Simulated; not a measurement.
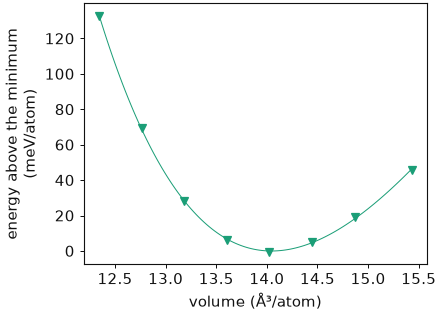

Plotted: energy above the minimum against volume for Nb₂O₅, space group C2/m (No. 12).

Starting cell:
```
Nb O
1.0
     6.44747   -1.91193    0.00769
     6.44747    1.91193    0.00769
    -0.05359    0.00000    3.98238
Nb O
2 5
Direct
  0.85365 0.85365 0.93349
  0.14635 0.14635 0.06651
  0.85121 0.85121 0.48794
  0.14879 0.14879 0.51206
  0.00000 0.00000 0.00000
  0.68479 0.68479 0.00397
  0.31521 0.31521 0.99603
```

Method: third-order Birch-Murnaghan fit to density functional energies at scaled volumes of the given relaxed cell, shape and atoms relaxed at each volume (as far as symmetry leaves them free); energies count from the fitted minimum; plane waves with PAW datasets, Γ-centred k mesh. Level: r2SCAN, no spin polarisation.

wave cutoff 500 eV; k mesh 6×6×6; occupations Gaussian; smearing width 0.02 eV.

From this curve and the settings, what does the calculation give for the pressure and gap on the k mesh at the same points?

The pressure falls from 28.30 GPa at volume 12.343 Å³/atom to −8.13 GPa at 15.429 Å³/atom, and changes sign near 14.03 Å³/atom. The gap on the k mesh stays open and runs from 2.805 eV at volume 12.343 Å³/atom to 3.193 eV at 15.429 Å³/atom, with its least value, 2.663 eV, at 13.185 Å³/atom.

| volume (Å³/atom) | pressure (GPa) | gap on the k mesh (eV) |
| --- | --- | --- |
| 12.343 | 28.30 | 2.805 |
| 12.764 | 19.72 | 2.703 |
| 13.185 | 11.91 | 2.663 |
| 13.605 | 5.29 | 2.678 |
| 14.026 | 0.00 | 2.735 |
| 14.447 | −3.97 | 2.835 |
| 14.868 | −6.64 | 2.969 |
| 15.429 | −8.13 | 3.193 |

Limits of the calculation: poor fit.

Wall times with 7 atoms in the input, where recorded: r2SCAN fixed-volume relaxation (7 runs), 59 to 97 s each on 2 threads of Intel Xeon 6975P-C (Granite Rapids); r2SCAN cell relaxation, 79 s on 2 threads of Arm Neoverse V2. Launch command: `dft run input.yaml --threads 2 --pin off --max-ram 5120MiB --backend cpu --events-out ev --progress --plain --runs-dir out`. Each time covers all that its run computed. The hosts were shared, and the program was a development build.
